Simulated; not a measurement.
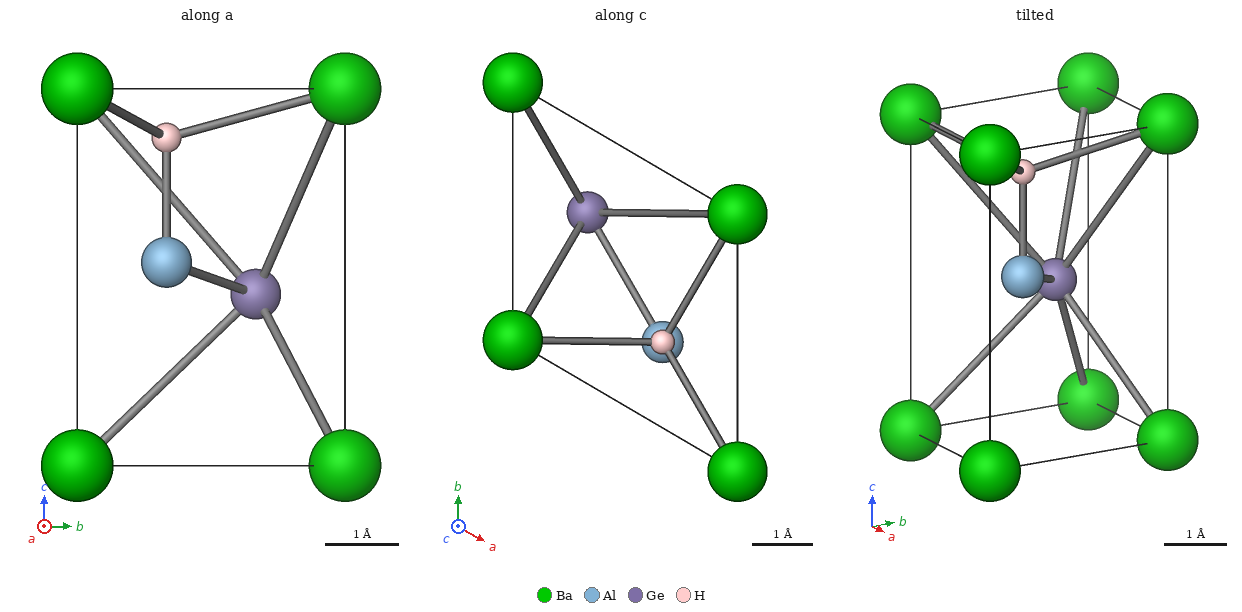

The figure gives a ball-and-stick picture of the atoms, viewed along the a axis, along the c axis and slightly off an axis. Atoms at the boundary of the unit cell (the box) are drawn once for each face, edge or corner they touch.

The box has a = 4.345 Å, b = 4.296 Å, c = 5.216 Å, α = 90.00°, β = 90.00°, γ = 120.38°.

Bond cut-offs: Al–Ge up to 3.13 Å, Al–H up to 2.08 Å, Ba–Ge up to 4.32 Å, Ba–H up to 3.23 Å (cut-off distances).

> Work out the formula from the picture.

BaAlGeH. The cell holds 1 Ba, 1 Al, 1 Ge, 1 H, counting shared atoms by their share.

> Which atoms are bonded to H?

Each H has three Ba and one Al in a distorted tetrahedral arrangement (about 2.6 Å to Ba, 1.7 Å to Al).

> What is the topology of the bonding, in broad terms?

With all bonds counted the structure is a three-dimensional framework. Leaving out the bonds to Ba, what remains is AlGeH layers parallel to (001).

The structure was taken from a measured structure from the Crystallography Open Database. The cell was then strained or its atoms displaced on purpose. The program was used for an electronic-structure calculation on it.

The r2SCAN single point behind this (4 atoms in its input) took 34 s (wall time) on one thread of Arm Neoverse V1, with a peak memory of 0.51 GiB. Command: `dft run input.yaml --threads 1 --pin off --max-ram 2560MiB --backend cpu --events-out ev --progress --plain --runs-dir out`. The host was shared, so the time is rough. The program was a development build.
